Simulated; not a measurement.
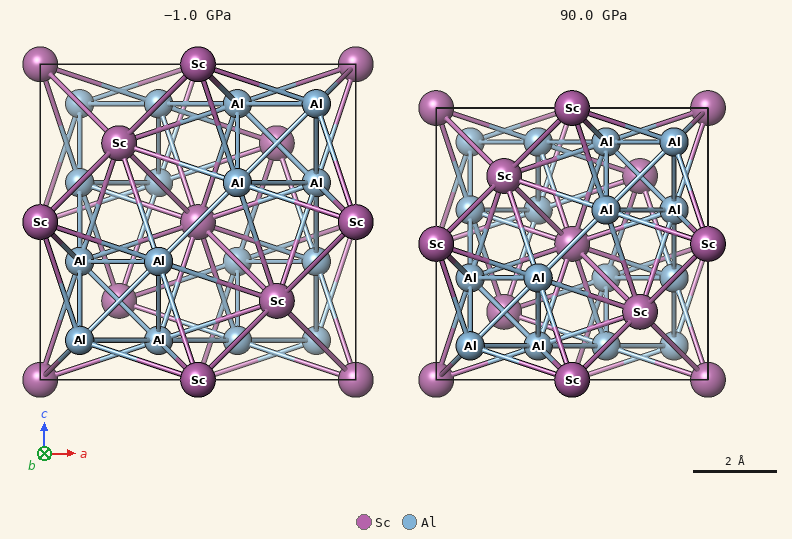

Crystalline ScAl₂ (set up in Fd-3m), relaxed (cell and atoms) at several target pressures. The picture shows the first and the last member. A ball-and-stick model of the conventional cell (4 times the calculation's cell), seen along the b axis. Lengths and directions refer to the drawn axes.

Computed with an electronic-structure code: DFT PBE, scalar-relativistic, plane waves, PAW. Settings: plane-wave cutoff 420 eV; k-point mesh 8 × 8 × 8 at −1.0 to 12.0, 10 × 10 × 10 at 25.0 to 90.0 GPa; occupations gaussian; smearing width 0.1 eV; no spin polarisation; cell and atoms relaxed; force threshold 0.008 eV/Å.

| pressure (GPa) | volume (Å³/atom) | a (Å) |
| --- | --- | --- |
| −1.0 | 18.417 | 7.618 |
| 0.0 | 18.194 | 7.587 |
| 1.0 | 17.984 | 7.557 |
| 4.0 | 17.437 | 7.480 |
| 12.0 | ? | ? |
| 25.0 | 14.999 | 7.114 |
| 50.0 | 13.364 | 6.845 |
| 90.0 | 11.767 | 6.561 |

Fill in the missing row.

Murnaghan's form V = V₀(1 + B′P/B₀)^(−1/B′), with V₀ = 18.194 Å³ from the row at zero pressure, fits the other rows with B₀ = 91.8 GPa and B′ = 3.35 (largest miss 0.032 Å³). At 12.0 GPa it gives 18.194 × (1 + 3.35 × 12.0/91.8)^(−1/3.35) = 16.325 Å³ per atom. The calculation gives 16.305 Å³/atom (a = 7.314 Å). The estimate is 0.020 Å³/atom too high. From the first member to the last: Sc–Sc 3.298 → 2.841 Å, Al–Sc 3.158 → 2.720 Å, Al–Al 2.693 → 2.320 Å.

The whole series:

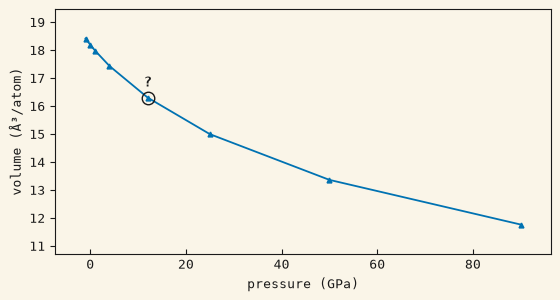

Cost: 8 of the runs behind this (inputs of 6 atoms) took 3.2 to 21 s of wall time each (median 6.7 s), on one thread of AMD EPYC 9R45 (Zen 5) or Arm Neoverse V1. For example: PBE cell relaxation, 21 s. Launch command: `dft run input.yaml --threads 1 --pin off --max-ram 2560MiB --backend cpu --events-out ev --progress --plain --runs-dir out`. The hosts were shared with other jobs. The program was a development build.
